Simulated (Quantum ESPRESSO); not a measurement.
```xyz
6
Lattice="4.5900 0.0000 0.0000 -2.2950 3.9750 0.0000 0.0000 0.0000 23.4323" Properties=species:S:1:pos:R:3 pbc="T T T"
Sn    0.0000    2.6500    7.5000
Sn    0.0000    0.0000    8.4370
Sn    0.0000    0.0000   11.2477
Sn    2.2950    1.3250   12.1846
Sn    2.2950    1.3250   14.9953
Sn    0.0000    2.6500   15.9323
```

Not relaxed (largest force 0.3 eV/Å).

Theory: Kohn-Sham DFT of a periodic cell, PBE, PseudoDojo 0.4.1 SR PBE standard (Quantum ESPRESSO).

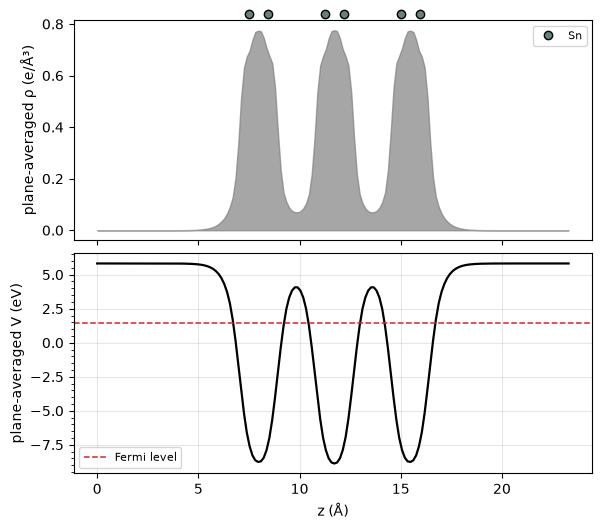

Sn (slab). Plane average of the electrostatic potential (local pseudopotential plus Hartree) felt by an electron and of the valence charge density (pseudo) across the slab. Circles mark the heights of the atoms.

In a pseudopotential calculation such maps are meaningful between the atoms, not at the nuclei.

How far above the Fermi level of the calculation is the vacuum level?

4.4 eV.

What are the slab's thickness and the vacuum gap?

The outermost nuclei are 8.4 Å apart, in 6 atomic planes; the rest of the cell's height, 15.0 Å, is vacuum.

Time and hardware: the Quantum ESPRESSO run behind this took 7.3 min of wall time on one thread of Arm Neoverse V1. The host was shared, so the time is rough. Quantum ESPRESSO was version 7.5.
